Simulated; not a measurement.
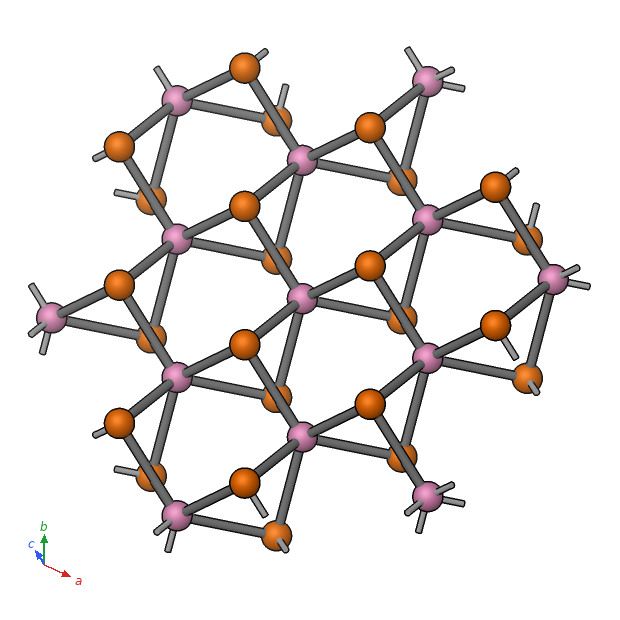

A cut-out of a periodic net derived from a crystal structure. Nodes are coloured by topological kind. One layer is drawn. Short stubs are edges that leave the cut-out.

### Describe the net.

A binodal (3,6)-connected, two-periodic (layers) net. It is the net of the trigonal-prismatic layers of 2H-MoS2.

### Give point symbol and coordination sequence of each kind of node.

3-connected node: 4^3, sequence 3, 13, 9, 24; 6-connected node: 4^3.6^12, sequence 6, 6, 18, 12.

The net was derived as follows. System MoSe₂ (space group P6_3/mmc, No. 194); source of the atomic positions: the geometry relaxed with DFT PBE+D3(BJ), scalar-relativistic, plane waves, PAW. Bonds are taken as Mo–Se below 2.8 Å. Simplification: prune 0- and 1-connected atoms, fold 2-connected ones into links. Se is a 3-connected node; Mo is a 6-connected node, in the ratio 2:1.
